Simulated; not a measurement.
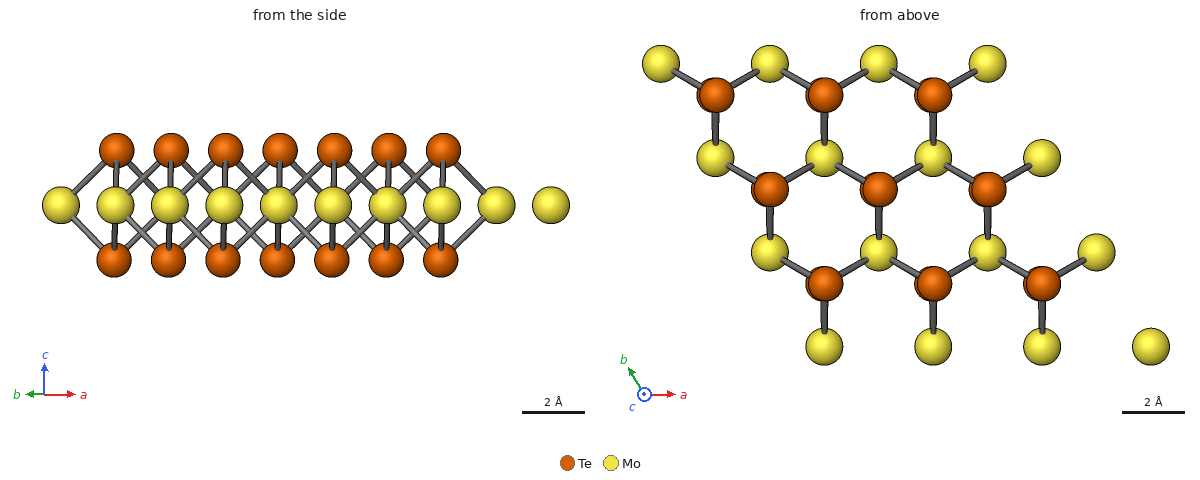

A ball-and-stick picture of a periodic sheet, seen from the side and from above. The surface normal points up in side views; the vacuum is left out. 3×3 cells are drawn in the plane, with atoms at the edges repeated.

The cell holds 2 Te, 1 Mo.

**Which atoms form the outer planes?**

The top face ends in Te, the bottom face in Te. The two faces are alike.

**What is its extent along the surface normal?**

About 3.6 Å from the lowest to the highest atom.

**Name the atomic layers in order from the top face down.**

Three planes: Te / Mo / Te.

**What does the bonding look like?**

The neighbours of Te are three Mo in a trigonal pyramidal arrangement at about 2.7 to 2.8 Å. Mo bonds to six Te in a trigonal prismatic arrangement at about 2.7 to 2.8 Å. The contacts within bonding distance build Te2Mo layers parallel to the surface.

The initial geometry was a structure listed in the Materials Project. The cell was then strained or its atoms displaced on purpose. It went into a calculation with the program.

Timing: the PBE+D3(BJ) single point behind this (3 atoms in its input) took 17 s of wall time on one thread (processor not recorded). The program was a development build.
